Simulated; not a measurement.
System: Se, space group P3_121 (No. 152), 3 atoms in the cell.

```
Se
1.0
     4.29266    0.00000    0.00000
    -2.14633    3.71755    0.00000
     0.00000    0.00000    5.04085
Se
3
Direct
  0.22847 0.00000 0.33333
  0.00000 0.22847 0.66667
  0.77153 0.77153 0.00000
```

DFT, HSE06 with spin-orbit coupling, plane waves, PAW, 6×6×4 k mesh.

Predict the main features of the density of states.

There is a gap; over the k points computed it is 1.54 eV (indirect; the smallest direct gap is 1.61 eV). Within the window shown, the tallest peak of the filled states lies 1.7 eV under the valence-band top, at about 3.6 states per eV and cell.

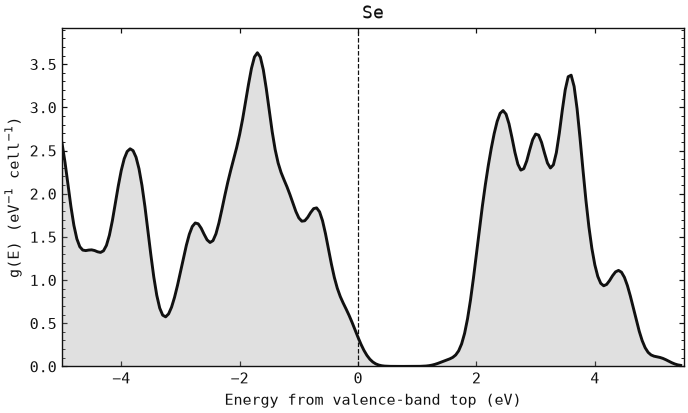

Density of states. Energies are counted from the top of the valence band. The curve is built from the levels of the k mesh with Gaussians 0.4 eV wide, which also blur the band edges.

The run behind this (3 atoms in its input) took 6.2 min of wall time on 4 threads of Arm Neoverse V2. The host was shared, and the program was a development build.
